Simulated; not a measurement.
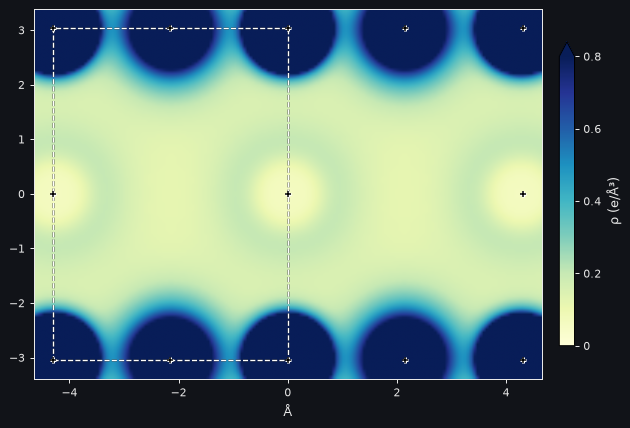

The valence electron density on a plane through atoms (crosses mark nuclei in the plane).

All numbers below come from DFT PBE, scalar-relativistic, plane waves, PAW.

Candidates:
A. Ti$_{3}$AlC, a = 4.30 Å, b = 4.30 Å, c = 4.30 Å, α = 90.00°, β = 90.00°, γ = 90.00°. Space group Pm-3m; a structure from a database of computed crystals, not necessarily the ambient phase; changed on purpose from its base cell (equal strain along all axes, cell held, atoms relaxed: +3.0 %); computed pressure about −11 GPa in this cell; computed without spin polarisation.
B. HgTe, a = 6.65 Å, b = 6.65 Å, c = 6.65 Å, α = 90.00°, β = 90.00°, γ = 90.00°. Space group F-43m.

Q: Which candidate gave the map?

A: Candidate A: Ti$_{3}$AlC on the (101) plane of the conventional cell, which holds Ti, Al and C. Ti–C (2.15 Å): ρ is about 0.49 e/Å³ halfway. Ti–Al (3.04 Å): ρ at the midpoint is about 0.16 e/Å³.

Wall times: PBE single point (5 atoms), 7.2 s on one thread of Intel Xeon at 2.7 GHz; PBE cell relaxation (2 atoms), 57 s on one thread of Intel Xeon Platinum 8259CL (Skylake/Cascade Lake). This isn't a like-for-like benchmark. The hosts were shared, so the times are rough. The program was a development build.
